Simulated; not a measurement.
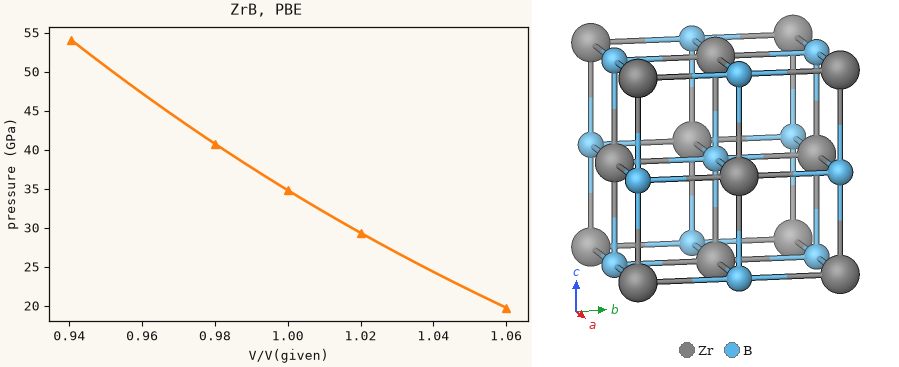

Plotted: pressure against V/V(given) for ZrB, space group Fm-3m (No. 225). The conventional cell is drawn beside the plot.

Cell as given: a = 3.288 Å, b = 3.288 Å, c = 3.288 Å, α = 60.00°, β = 60.00°, γ = 60.00°; 2 atoms.

Calculation: periodic Kohn-Sham DFT of a crystal at fixed atoms, scaled to the stated factor times the given cell; pressure positive in compression. Level: PBE.

method frozen-core PAW; relativity scalar; k mesh 14×14×14; occupations Fermi–Dirac; smearing width 0.05 eV; wave cutoff 420 eV; PAW set soft_2.

V(given) is 12.57 Å³/atom.

What does the pressure do across the range?

Answer. It falls from 54.1 GPa at V/V(given) 0.941 to 19.8 GPa at 1.060.

Note: the volumes run don't bracket the minimum of the energy, so any equilibrium value is extrapolated.

The computed values:

```tsv
V/V(given)	pressure (GPa)
0.941	54.1
0.980	40.7
1.000	34.8
1.020	29.3
1.060	19.8
```

Time and hardware: 5 timed runs behind this (inputs of 2 atoms) took 2.7 to 13 s of wall time each (median 2.8 s), on one thread (processor not recorded). The program was a development build.
